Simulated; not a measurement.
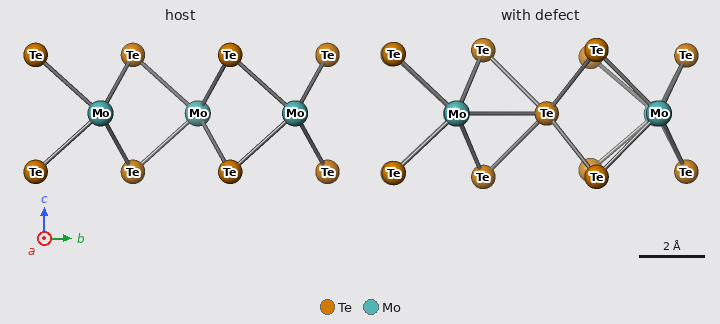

Left: perfect Te2Mo. Right: the same region with one point defect, after relaxing the atoms in a supercell of 36 sites. The picture is a ball-and-stick view of the atoms within 6.0 Å of one point, in a slice 4.2 Å thick across the line of sight, seen along the a axis.

The calculation used DFT PBE+D3(BJ), scalar-relativistic, plane waves, PAW. Set-up: plane-wave cutoff 420 eV; k-point mesh 2 × 2 × 2; occupations gaussian; smearing width 0.01 eV; mesh shifted by (0.5, 0.5, 0.5); no spin polarisation. The cell is small and the k-mesh coarse, so the numbers are rough. The axes drawn are those of the host's conventional cell.

Q: Which defect is it?

A: A molybdenum atom is replaced by tellurium.

The charge state of the cell is 0.

Q: What does the relaxation do around it?

A: In the host the Mo atom has 6 Te at 2.72 Å; the Te atom ends with 6 Te at 2.86 to 3.25 Å, 2 Mo at 3.02 Å. Of the host's atoms, a tellurium atom moves furthest from its site, by 0.34 Å. The Te atom itself moves 0.67 Å from where it was put.

Wall time of the runs with 36 atoms in the input, where recorded: PBE+D3(BJ) single point, 38 s on 4 threads of Arm Neoverse V2; PBE+D3(BJ) relaxation, 53 min on 4 threads of AMD EPYC (Zen 3). Each time covers all that its run computed. The machines were shared, and the program was a development build.
